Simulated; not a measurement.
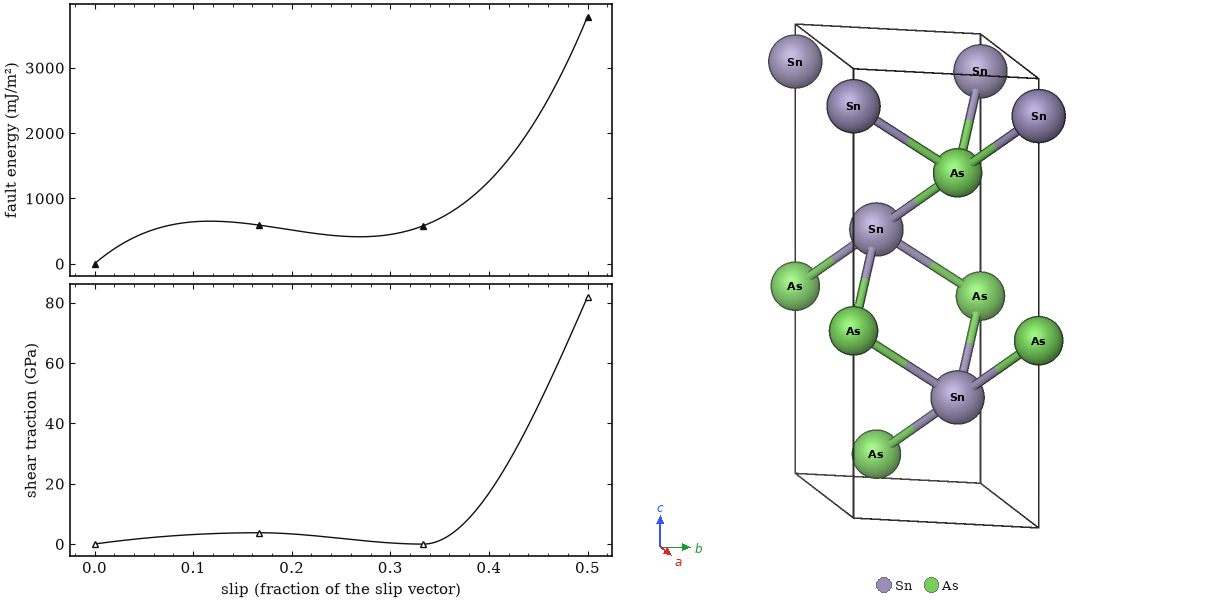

The plot gives the computed fault energy and shear traction against slip for SnAs, space group Fm-3m (No. 225). The cell is drawn beside the plot.

Starting cell:
```
CELL_PARAMETERS angstrom
2.85649 -2.85649 0.00000
2.85649 0.00000 -2.85649
5.71298 5.71298 5.71298
ATOMIC_POSITIONS crystal
Sn 0.33333 0.33333 0.58332
Sn 0.66667 0.66667 0.24998
Sn 0.00000 0.00000 0.91665
As 0.66667 0.66667 0.74998
As 0.00000 0.00000 0.41665
As 0.33333 0.33333 0.08332
```

Computed with an electronic-structure code: rigid slide of a crystal across a plane by tilting cell vector c, one fault a cell, unrelaxed, by plane-wave density functional theory with PAW datasets, free energies less that of the undisturbed cell; scalar-relativistic. Level: PBEsol, no spin polarisation.

| setting | value |
| --- | --- |
| wave cutoff | 420 eV |
| k mesh | 17×17×6 |
| occupations | Gaussian |
| smearing width | 0.15 eV |
| k shift | (0, 0, 0) (mesh steps) |
| start | relaxed |
| height of the cut | 0 (fraction of cell vector c) |
| slip vector | (1, 1) (multiples of cell vectors a and b) |

How high is the barrier to slip, and is there a metastable fault?

Answer. The highest fault energy among the points, a lower bound to the barrier to rigid slip along this vector, is 3780 mJ/m² at slip 0.5, half-way along the vector; a local minimum of 580 mJ/m² at slip 0.333 lies on this line, which needn't make it a metastable fault.

How does the shear traction vary with slip?

Answer. It goes from 0.00 GPa at slip 0.0000 to 81.93 GPa at 0.5000, not monotonically, with a low of −0.03 GPa at 0.3333.

Cost: 4 of the runs behind this (PBEsol single point; inputs of 6 atoms) took 47 s to 2.9 min of wall time each, on 2 threads of Arm Neoverse V2. Launch command: `dft run input.yaml --threads 2 --pin off --max-ram 5120MiB --backend cpu --events-out ev --progress --plain --runs-dir out`. The hosts were shared, so the times are rough. The program was a development build.
